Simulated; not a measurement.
# HgS (Metacinnabar): Wannier functions and tight-binding models, part 2 of 3

Aim: build maximally localised Wannier functions for HgS (Metacinnabar) from several sets of trial orbitals, and check spreads and centres, and how well the models interpolate the bands. Plan: PBE, anion s p, 6×6×6; PBE, anion s p, 4×4×4; PBE, anion p, 6×6×6; PBE, metal d and anion p, 6×6×6; PBE, metal d, 6×6×6; r2SCAN, anion s p, 6×6×6; r2SCAN, anion p, 6×6×6; HSE06, anion s p, 6×6×6; HSE06, metal d, 6×6×6 (level, trial orbitals, Wannier mesh).

Plane waves, PAW; no spin-orbit coupling unless a run is so named. The steps go on from the part before.

## Step 6: PBE, metal d, 6×6×6

input.yaml

```yaml
crystal:
  lattice:
    - [0.0, 2.9651871337, 2.9651871337]
    - [2.9651871337, 0.0, 2.9651871337]
    - [2.9651871337, 2.9651871337, 0.0]
  atoms:
    - { symbol: Hg, position: [0.0, 0.0, 0.0] }
    - { symbol: S, position: [0.25, 0.25, 0.25] }
kpoints:
  mp_grid: { grid: [6, 6, 6] }
  band_path:
    path:
      - [[0.0, 0.0, 0.0], [-0.5, -0.5, -1.172806725402e-33], [-0.375, -0.375, 0.25]]
      - [[-0.375, -2.377769831794e-17, 0.375], [0.0, 0.0, 0.0], [-1.214601985387e-16, -1.544170915654e-17, 0.5], [-0.5, -0.25, 0.25], [-0.5, -0.5, -1.172806725402e-33]]
    npoints: 10
hamiltonian:
  xc: pbe
scf:
  occupations: { method: fermi_dirac, width: 0.02 }
  n_extra_bands: 6
output:
  forces: false
  stress: false
  eigenvalues: true
  wannier:
    kmesh: [6, 6, 6]
    projections: [{ species: Hg, l: d, shell: 5 }]
    minimise: true
    write_hr: true
    conv_tol: 1.0e-08
    max_iter: 3000
```

Run with:

```console
> dft run input.yaml --threads 4 --pin off --max-ram 3686MiB --backend cpu --events-out ev --progress --plain --runs-dir out
```

Standard output, shortened:

```text
Warning: RAYON_NUM_THREADS=4 ignored (pool sized by the plan → 4); use --threads N
scf.n_extra_bands = 6 over 13 filled bands (N_el = 26.0): the run solves 19 bands
[...]
Pseudopotentials: kind: paw
Pseudopotential: Hg, paw, valence charge 20, recommended cutoff 420 eV (normal), Hg.paw
Pseudopotential: S, paw, valence charge 6, recommended cutoff 420 eV (normal), S.paw
Functional definition: PBE
[...]
Crystal: 2 atoms, lattice volume = 52.142 Å³
[...]
Entropy (-TS):   -0.000354 eV (-0.177 meV/atom)
Fermi energy:    7.699913 eV
[...]
--- Band table (eV; the first three rows and the last of 16) ---
  k-point 0: bands = ["-106.3783", "-54.8527", "-54.8527", "-54.8527", "-5.2956", "0.8325", "0.8325", "0.8325", "1.6649", "1.6649", "7.1908", "7.6860", "7.6860", "7.6860", "13.7476", "13.7476", "13.7476", "17.5184", "19.1026"]
[...]
Wannier search: line search 1 of at most 3000: gauge-dependent spread (as the search counts it) 1.0023534 Å², largest recent change 5.6e-2 Å² and fall left 3.1e-4 Å² against conv_tol 1.0e-8 Å², 0 stops escaped
```

It took 1.8 s on 4 threads of Arm Neoverse V1, shared host; peak memory 0.33 GiB.

wannier.win names the bands that the functions span: 6-10 (counted from 1; 13 are filled).

The head of wannier.spreads.toml:

```toml
omega_i_ang2 = 9.631379781657692
omega_d_ang2 = 0.05292338481258991
omega_od_ang2 = 0.7060163553153136
omega_total_ang2 = 10.390319521785596
least_projectability = 0.6223902380617898
b_vectors_match_mmn = true
n_iter = 29
converged = true
rejected_fitted_steps = 0
```

The functions (centres in Å, on-site energies from the highest level of the last filled band):

| n | x | y | z | spread (Å²) | on-site (eV) | nearest atoms | distance (Å) |
| --- | --- | --- | --- | --- | --- | --- | --- |
| 1 | 0.000 | 0.000 | 0.000 | 1.212 | -6.139 | Hg1 | 0.00 |
| 2 | 0.188 | -0.097 | -0.097 | 2.655 | -6.342 | Hg1 | 0.23 |
| 3 | -0.097 | 0.188 | -0.097 | 2.655 | -6.342 | Hg1 | 0.23 |
| 4 | 0.000 | 0.000 | 0.000 | 1.212 | -6.139 | Hg1 | 0.00 |
| 5 | -0.097 | -0.097 | 0.188 | 2.655 | -6.342 | Hg1 | 0.23 |

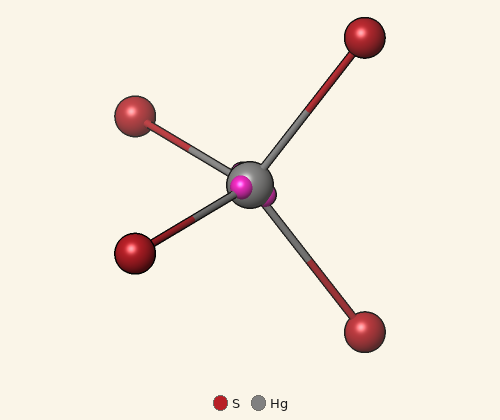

The centres of one cell as small magenta balls, with the atoms within 3.1 Å of them; no cell is drawn.

The largest hoppings ⟨m, 0|H|n, R⟩, one of each Hermitian pair (moduli):

| m | n | R | distance (Å) | |t| (eV) |
| --- | --- | --- | --- | --- |
| 5 | 5 | 0 0 1 | 4.19 | 0.113 |
| 3 | 3 | 0 1 0 | 4.19 | 0.113 |
| 2 | 2 | 1 0 0 | 4.19 | 0.113 |
| 3 | 2 | 1 -1 0 | 3.79 | 0.111 |
| 5 | 2 | 1 0 -1 | 3.79 | 0.111 |
| 5 | 3 | 0 1 -1 | 3.79 | 0.111 |
| 3 | 1 | 1 -1 0 | 3.99 | 0.077 |
| 1 | 2 | 1 -1 0 | 3.99 | 0.077 |
| 2 | 2 | 1 0 -1 | 4.19 | 0.077 |
| 3 | 3 | 0 1 -1 | 4.19 | 0.077 |
| 5 | 5 | 0 1 -1 | 4.19 | 0.077 |
| 5 | 5 | 1 0 -1 | 4.19 | 0.077 |
| 2 | 2 | 1 -1 0 | 4.19 | 0.077 |
| 3 | 3 | 1 -1 0 | 4.19 | 0.077 |

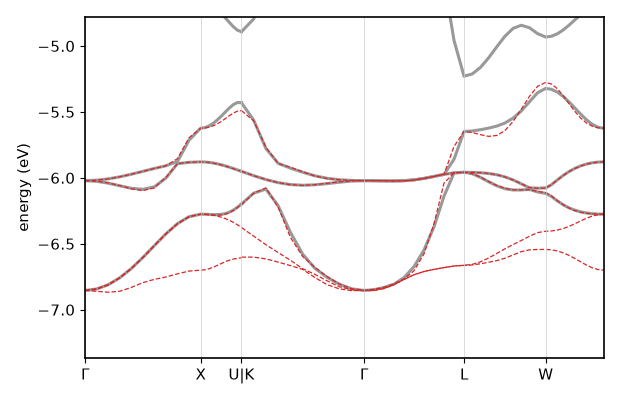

Computed bands near the Fermi level, where this level leaves no gap (grey) and the bands interpolated from the model (red, dashed), from the highest level of the last filled band. Only the window of the computed bands is shown.

Along the path each interpolated band stays within 0.02, 0.01, 0.07, 0.01, 0.10 eV of the nearest computed level, from the lowest band up.

## Step 7: r2SCAN, anion s p, 6×6×6

Changes to input.yaml since step 6:

```diff
@@ -16,3 +16,3 @@
 hamiltonian:
-  xc: pbe
+  xc: r2scan
 scf:
@@ -26,3 +26,3 @@
     kmesh: [6, 6, 6]
-    projections: [{ species: Hg, l: d, shell: 5 }]
+    projections: [{ species: S, l: s, shell: 3 }, { species: S, l: p, shell: 3 }]
     minimise: true
@@ -31 +31,5 @@
     max_iter: 3000
+  write_density: true
+  write_potential: true
+  elf: true
+  volumetric_format: npy
```

Run with:

```console
> dft run input.yaml --threads 4 --pin off --max-ram 3686MiB --backend cpu --events-out ev --progress --plain --runs-dir out
```

Standard output, shortened:

```text
Warning: RAYON_NUM_THREADS=4 ignored (pool sized by the plan → 4); use --threads N
scf.n_extra_bands = 6 over 13 filled bands (N_el = 26.0): the run solves 19 bands
[...]
Pseudopotentials: kind: paw
Pseudopotential: Hg, paw, valence charge 20, recommended cutoff 500 eV (meta_gga), Hg.paw
Pseudopotential: S, paw, valence charge 6, recommended cutoff 500 eV (meta_gga), S.paw
Functional definition: r2SCAN
[...]
Crystal: 2 atoms, lattice volume = 52.142 Å³
[...]
Entropy (-TS):   -0.000354 eV (-0.177 meV/atom)
Fermi energy:    7.443915 eV
[...]
--- Band table (eV; the first three rows and the last of 16) ---
  k-point 0: bands = ["-108.9535", "-56.8186", "-56.8186", "-56.8186", "-6.0990", "0.2971", "0.2971", "0.2971", "1.1730", "1.1730", "7.2163", "7.4301", "7.4301", "7.4301", "13.9323", "13.9323", "13.9323", "17.5788", "19.4139"]
[...]
Wannier search: line search 1 of at most 3000: gauge-dependent spread (as the search counts it) 2.0160723 Å², largest recent change 1.3e-1 Å² and fall left 3.6e-4 Å² against conv_tol 1.0e-8 Å², 0 stops escaped
```

Run time: 4.3 s. Hardware: 4 threads of Arm Neoverse V1, shared host; peak memory 0.46 GiB.

wannier.win names the bands that the functions span: 5, combinations of 6-14 (counted from 1; 13 are filled). Combinations are drawn from entangled bands, so such a model needn't follow any one band.

The head of wannier.spreads.toml:

```toml
omega_i_ang2 = 10.679648640410363
omega_d_ang2 = 0.024618423294135116
omega_od_ang2 = 0.3970342208078277
omega_total_ang2 = 11.101301284512326
least_projectability = 0.6734615603901216
b_vectors_match_mmn = true
n_iter = 21
converged = true
rejected_fitted_steps = 0
```

The functions (centres in Å, on-site energies from the highest level of the last filled band):

| n | x | y | z | spread (Å²) | on-site (eV) | nearest atoms | distance (Å) |
| --- | --- | --- | --- | --- | --- | --- | --- |
| 1 | 1.096 | 1.869 | 1.869 | 2.775 | -5.071 | S2 | 0.67 |
| 2 | 1.869 | 1.096 | 1.869 | 2.775 | -5.071 | S2 | 0.67 |
| 3 | 1.096 | 1.096 | 1.096 | 2.775 | -5.071 | S2 | 0.67 |
| 4 | 1.869 | 1.869 | 1.096 | 2.775 | -5.071 | S2 | 0.67 |

Along the path each interpolated band stays within 0.00, 0.43, 0.02, 0.02 eV of the nearest computed level, from the lowest band up.

## Step 8: r2SCAN, anion p, 6×6×6

Changes to input.yaml since step 7:

```diff
@@ -26,3 +26,3 @@
     kmesh: [6, 6, 6]
-    projections: [{ species: S, l: s, shell: 3 }, { species: S, l: p, shell: 3 }]
+    projections: [{ species: S, l: p, shell: 3 }]
     minimise: true
@@ -31,5 +31 @@
     max_iter: 3000
-  write_density: true
-  write_potential: true
-  elf: true
-  volumetric_format: npy
```

Run with:

```console
> dft run input.yaml --threads 4 --pin off --max-ram 3686MiB --backend cpu --events-out ev --progress --plain --runs-dir out
```

Standard output, shortened:

```text
Warning: RAYON_NUM_THREADS=4 ignored (pool sized by the plan → 4); use --threads N
scf.n_extra_bands = 6 over 13 filled bands (N_el = 26.0): the run solves 19 bands
[...]
Pseudopotentials: kind: paw
Pseudopotential: Hg, paw, valence charge 20, recommended cutoff 500 eV (meta_gga), Hg.paw
Pseudopotential: S, paw, valence charge 6, recommended cutoff 500 eV (meta_gga), S.paw
Functional definition: r2SCAN
[...]
Crystal: 2 atoms, lattice volume = 52.142 Å³
[...]
Entropy (-TS):   -0.000354 eV (-0.177 meV/atom)
Fermi energy:    7.443915 eV
[...]
--- Band table (eV; the first three rows and the last of 16) ---
  k-point 0: bands = ["-108.9535", "-56.8186", "-56.8186", "-56.8186", "-6.0990", "0.2971", "0.2971", "0.2971", "1.1730", "1.1730", "7.2163", "7.4301", "7.4301", "7.4301", "13.9323", "13.9323", "13.9323", "17.5788", "19.4139"]
[...]
Wannier search: line search 1 of at most 3000: gauge-dependent spread (as the search counts it) 0.7810494 Å², largest recent change 1.1e-2 Å² and fall left 1.0e-5 Å² against conv_tol 1.0e-8 Å², 0 stops escaped
```

Run time: 4.2 s. Hardware: 4 threads of Arm Neoverse V1, shared host; peak memory 0.45 GiB.

wannier.win names the bands that the functions span: combinations of 6-14 (counted from 1; 13 are filled). Combinations are drawn from entangled bands, so such a model needn't follow any one band.

The head of wannier.spreads.toml:

```toml
omega_i_ang2 = 10.332056054193522
omega_d_ang2 = 0.03170716326007685
omega_od_ang2 = 0.40084946202455857
omega_total_ang2 = 10.764612679478157
least_projectability = 0.7308254344392867
b_vectors_match_mmn = true
n_iter = 27
converged = true
rejected_fitted_steps = 1
```

The functions (centres in Å, on-site energies from the highest level of the last filled band):

| n | x | y | z | spread (Å²) | on-site (eV) | nearest atoms | distance (Å) |
| --- | --- | --- | --- | --- | --- | --- | --- |
| 1 | 1.615 | 1.740 | 1.350 | 3.588 | -2.414 | S2 | 0.32 |
| 2 | 1.615 | 1.350 | 1.740 | 3.588 | -2.414 | S2 | 0.32 |
| 3 | 1.225 | 1.350 | 1.350 | 3.588 | -2.414 | S2 | 0.32 |

Along the path each interpolated band stays within 0.46, 0.03, 0.03 eV of the nearest computed level, from the lowest band up.

## Step 9: HSE06, anion s p, 6×6×6

input.yaml

```yaml
crystal:
  lattice:
    - [0.0, 2.9651871337, 2.9651871337]
    - [2.9651871337, 0.0, 2.9651871337]
    - [2.9651871337, 2.9651871337, 0.0]
  atoms:
    - { symbol: Hg, position: [0.0, 0.0, 0.0] }
    - { symbol: S, position: [0.25, 0.25, 0.25] }
kpoints:
  mp_grid: { grid: [6, 6, 6] }
  band_path:
    path:
      - [0.0, 0.0, 0.0]
      - [-0.5, -0.5, 0.0]
      - [-0.375, -0.375, 0.25]
      - [-0.375, 0.0, 0.375]
      - [0.0, 0.0, 0.5]
      - [-0.5, -0.25, 0.25]
    npoints: 1
hamiltonian:
  xc: hse06
scf:
  occupations: { method: fermi_dirac, width: 0.02 }
  n_extra_bands: 6
output:
  forces: false
  stress: false
  eigenvalues: true
  wannier:
    kmesh: [6, 6, 6]
    projections: [{ species: S, l: s, shell: 3 }, { species: S, l: p, shell: 3 }]
    minimise: true
    write_hr: true
    conv_tol: 1.0e-08
    max_iter: 3000
```

Run with:

```console
> dft run input.yaml --threads 4 --pin off --max-ram 3686MiB --backend cpu --events-out ev --progress --plain --runs-dir out
```

Standard output, shortened:

```text
Warning: RAYON_NUM_THREADS=4 ignored (pool sized by the plan → 4); use --threads N
scf.n_extra_bands = 6 over 13 filled bands (N_el = 26.0): the run solves 19 bands
[...]
Pseudopotentials: kind: paw
Pseudopotential: Hg, paw, valence charge 20, recommended cutoff 420 eV (normal), Hg.paw
Pseudopotential: S, paw, valence charge 6, recommended cutoff 420 eV (normal), S.paw
Functional definition: HSE06
[...]
Crystal: 2 atoms, lattice volume = 52.142 Å³
[...]
Entropy (-TS):   -0.000001 eV (-0.000 meV/atom)
Fermi energy:    7.308199 eV
[...]
--- Band table (eV; the first three rows and the last of 16) ---
  k-point 0: bands = ["-111.5781", "-58.7982", "-58.7982", "-58.7982", "-7.1119", "-0.7278", "-0.7278", "-0.7278", "0.1174", "0.1174", "7.1154", "7.1154", "7.1154", "7.4790", "14.2240", "14.2240", "14.2240", "18.1103", "19.8321"]
[...]
Wannier search: line search 1 of at most 3000: gauge-dependent spread (as the search counts it) 2.0775200 Å², largest recent change 1.5e-1 Å² and fall left 4.6e-4 Å² against conv_tol 1.0e-8 Å², 0 stops escaped
```

Run time: 84 s. Hardware: 4 threads of Arm Neoverse V1, shared host; peak memory 1.6 GiB.

wannier.win names the bands that the functions span: 5, 11-13 (counted from 1; 13 are filled).

The head of wannier.spreads.toml:

```toml
omega_i_ang2 = 10.77868524872271
omega_d_ang2 = 0.017537400751166124
omega_od_ang2 = 0.32705534428149063
omega_total_ang2 = 11.123277993755366
least_projectability = 0.6186088300061717
b_vectors_match_mmn = true
n_iter = 21
converged = true
rejected_fitted_steps = 0
```

The functions (centres in Å, on-site energies from the top of the filled bands):

| n | x | y | z | spread (Å²) | on-site (eV) | nearest atoms | distance (Å) |
| --- | --- | --- | --- | --- | --- | --- | --- |
| 1 | 1.079 | 1.887 | 1.887 | 2.781 | -5.358 | S2 | 0.70 |
| 2 | 1.887 | 1.079 | 1.887 | 2.781 | -5.358 | S2 | 0.70 |
| 3 | 1.079 | 1.079 | 1.079 | 2.781 | -5.358 | S2 | 0.70 |
| 4 | 1.887 | 1.887 | 1.079 | 2.781 | -5.358 | S2 | 0.70 |

(Part 2 of 3 ends here.)
